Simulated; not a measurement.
## Electronic structure of Al11Ga12CuAs24 (cell with a defect) in real space

The calculation's input:

```
crystal:
  lattice:
    - [6.0857725796, -5.8560373951, 6.6239081436]
    - [6.0857725796, 5.8560373951, -6.6239081436]
    - [-6.0857725796, 8.1984523531, 6.6239081437]
  atoms:
    - { symbol: Cu, position: [0.4996018808, 0.7500663532, 0.249668234], spin: 2.0 }
    - { symbol: Al, position: [0.8329352142, 0.0833996865, 0.249668234] }
    - { symbol: Al, position: [0.3329352142, 0.8333996865, 0.499668234] }
    - { symbol: Al, position: [0.6662685475, 0.1667330199, 0.499668234] }
    - { symbol: Al, position: [0.1662685475, 0.9167330199, 0.749668234] }
    - { symbol: Al, position: [0.4996018808, 0.2500663532, 0.749668234] }
    - { symbol: Al, position: [0.9996018808, 6.63532e-05, 0.999668234] }
    - { symbol: Al, position: [0.1662685475, 0.4167330199, 0.249668234] }
    - { symbol: Al, position: [0.9996018808, 0.5000663532, 0.499668234] }
    - { symbol: Al, position: [0.8329352142, 0.5833996865, 0.749668234] }
    - { symbol: Al, position: [0.3329352142, 0.3333996865, 0.999668234] }
    - { symbol: Al, position: [0.6662685475, 0.6667330199, 0.999668234] }
    - { symbol: Ga, position: [0.7502492485, 0.8749584586, 0.6252077071] }
    - { symbol: Ga, position: [0.0835825819, 0.2082917919, 0.6252077071] }
    - { symbol: Ga, position: [0.5835825819, 0.9582917919, 0.8752077071] }
    - { symbol: Ga, position: [0.9169159152, 0.2916251252, 0.8752077071] }
    - { symbol: Ga, position: [0.4169159152, 0.0416251252, 0.1252077071] }
    - { symbol: Ga, position: [0.7502492485, 0.3749584586, 0.1252077071] }
    - { symbol: Ga, position: [0.2502492485, 0.1249584586, 0.3752077071] }
    - { symbol: Ga, position: [0.4169159152, 0.5416251252, 0.6252077071] }
    - { symbol: Ga, position: [0.2502492485, 0.6249584586, 0.8752077071] }
    - { symbol: Ga, position: [0.0835825819, 0.7082917919, 0.1252077071] }
    - { symbol: Ga, position: [0.5835825819, 0.4582917919, 0.3752077071] }
    - { symbol: Ga, position: [0.9169159152, 0.7916251252, 0.3752077071] }
    - { symbol: As, position: [0.1869579435, 0.9688403427, 0.1557982863] }
    - { symbol: As, position: [0.5202912769, 0.3021736761, 0.1557982863] }
    - { symbol: As, position: [0.0202912769, 0.0521736761, 0.4057982863] }
    - { symbol: As, position: [0.3536246102, 0.3855070094, 0.4057982863] }
    - { symbol: As, position: [0.8536246102, 0.1355070094, 0.6557982863] }
    - { symbol: As, position: [0.1869579435, 0.4688403427, 0.6557982863] }
    - { symbol: As, position: [0.6869579435, 0.2188403427, 0.9057982863] }
    - { symbol: As, position: [0.8536246102, 0.6355070094, 0.1557982863] }
    - { symbol: As, position: [0.6869579435, 0.7188403427, 0.4057982863] }
    - { symbol: As, position: [0.5202912769, 0.8021736761, 0.6557982863] }
    - { symbol: As, position: [0.0202912769, 0.5521736761, 0.9057982863] }
    - { symbol: As, position: [0.3536246102, 0.8855070094, 0.9057982863] }
    - { symbol: As, position: [0.9381924271, 0.8436345955, 0.7818270226] }
    - { symbol: As, position: [0.2715257604, 0.1769679288, 0.7818270226] }
    - { symbol: As, position: [0.7715257604, 0.9269679288, 0.0318270226] }
    - { symbol: As, position: [0.1048590938, 0.2603012622, 0.0318270226] }
    - { symbol: As, position: [0.6048590938, 0.0103012622, 0.2818270226] }
    - { symbol: As, position: [0.9381924271, 0.3436345955, 0.2818270226] }
    - { symbol: As, position: [0.4381924271, 0.0936345955, 0.5318270226] }
    - { symbol: As, position: [0.6048590938, 0.5103012622, 0.7818270226] }
    - { symbol: As, position: [0.4381924271, 0.5936345955, 0.0318270226] }
    - { symbol: As, position: [0.2715257604, 0.6769679288, 0.2818270226] }
    - { symbol: As, position: [0.7715257604, 0.4269679288, 0.5318270226] }
    - { symbol: As, position: [0.1048590938, 0.7603012622, 0.5318270226] }
  host:
    lattice:
      - [2.0285908599, 1.171207479, 6.6239081436]
      - [-2.0285908599, 1.171207479, 6.6239081436]
      - [0.0, -2.342414958, 6.6239081436]
    atoms:
      - { symbol: Al, position: [0.9997345872, 0.9997345872, 0.9997345872] }
      - { symbol: Ga, position: [0.5001661657, 0.5001661657, 0.5001661657] }
      - { symbol: As, position: [0.124638629, 0.124638629, 0.124638629] }
      - { symbol: As, position: [0.6254616181, 0.6254616181, 0.6254616181] }
basis:
  ecutwfc: 420
  xc_grid: 2
kpoints:
  mp_grid: { grid: [2, 2, 2], shift: [0.5, 0.5, 0.5] }
hamiltonian:
  xc: pbe
scf:
  occupations: { method: gaussian, width: 0.01 }
output:
  forces: true
  stress: false
  eigenvalues: true
  populations: true
  charged_corrections:
    defect_position: [0.49960188, 0.75006635, 0.24966823]
    epsilon: [[14.0948, 0.0, 0.0], [0.0, 14.0948, 0.0], [0.0, 0.0, 13.9159]]
  write_density: true
  write_potential: true
  elf: true
  volumetric_format: npy
magnetization:
  spin_polarized: true
relax:
  adjacent_minimum: "off"
  f_tol: 0.025
  max_steps: 45
```

Run with:

```sh
dft run input.yaml --threads 4 --pin off --max-ram 10240MiB --backend cpu --events-out ev --progress --plain --runs-dir out
```

The fields are those of the run's last geometry, not of the input's.

Spin-polarised.

Method: DFT PBE, scalar-relativistic, plane waves, PAW.

In a PAW calculation such maps are meaningful between the atoms, not at the nuclei.

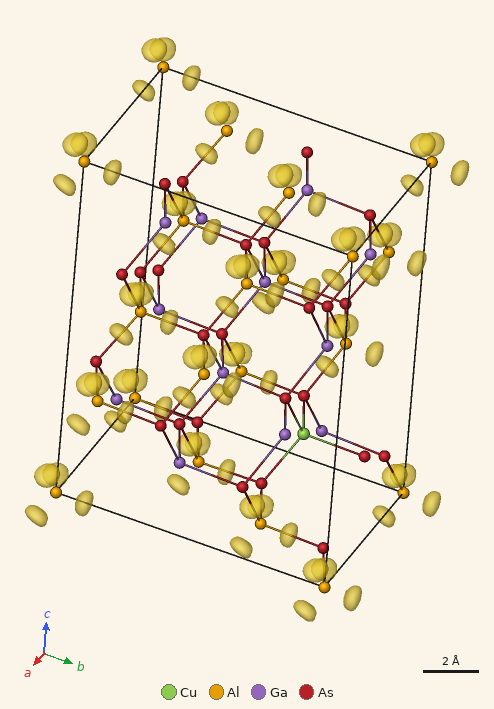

Figure 1. Isosurface of the electron localisation function at 0.85 (yellow), seen slightly off an axis. Only the valence region is drawn (cores and ρ < 0.01 e/Å³ removed). Sticks mark near contacts.

**Describe the localisation domains.**

At this value the surface marks out 44 regions between bonded Al–As atoms, counted in one cell of 48 atoms. Regions shared between cells count once. Profiles from the grid: Cu–As (2.39 Å): the ELF is about 0.50 at the midpoint. Al–As (2.46 Å): the ELF peaks at about 0.90 between the atoms.

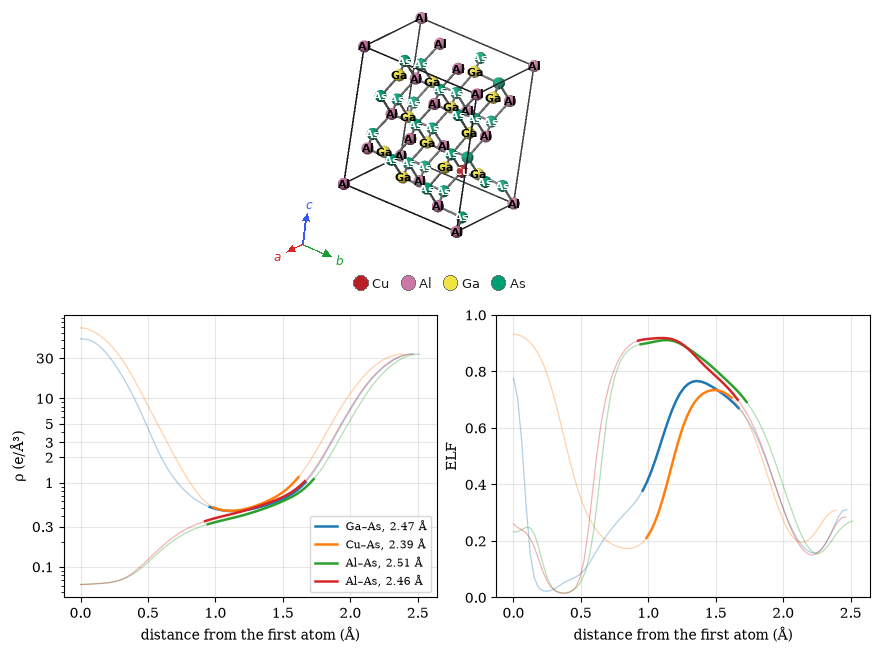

Figure 2. Valence electron density and electron localisation function along straight lines between neighbouring atoms. Thin, pale parts lie inside the atomic spheres. The structure is drawn too.

**Compare the contacts.**

Ga–As (2.47 Å): the density is about 0.48 e/Å³ at the midpoint; the ELF peaks at about 0.75 between the atoms.
Cu–As (2.39 Å): ρ at the midpoint is about 0.48 e/Å³; the ELF is about 0.50 at the midpoint.
Al–As (2.51 Å): ρ is about 0.43 e/Å³ halfway; the ELF peaks at about 0.90 between the atoms.
Al–As (2.46 Å): the density is about 0.47 e/Å³ at the midpoint; the ELF peaks at about 0.90 between the atoms.

**Does the calculation give a band gap?**

It has no gap at the Fermi level at this level of theory.

Run time: the PBE relaxation behind this (48 atoms in its input) took 7.5 min of wall time on 4 threads of Intel Xeon 6975P-C (Granite Rapids), with a peak memory of 7.2 GiB. The machine was shared, so the time is rough. The program was a development build.
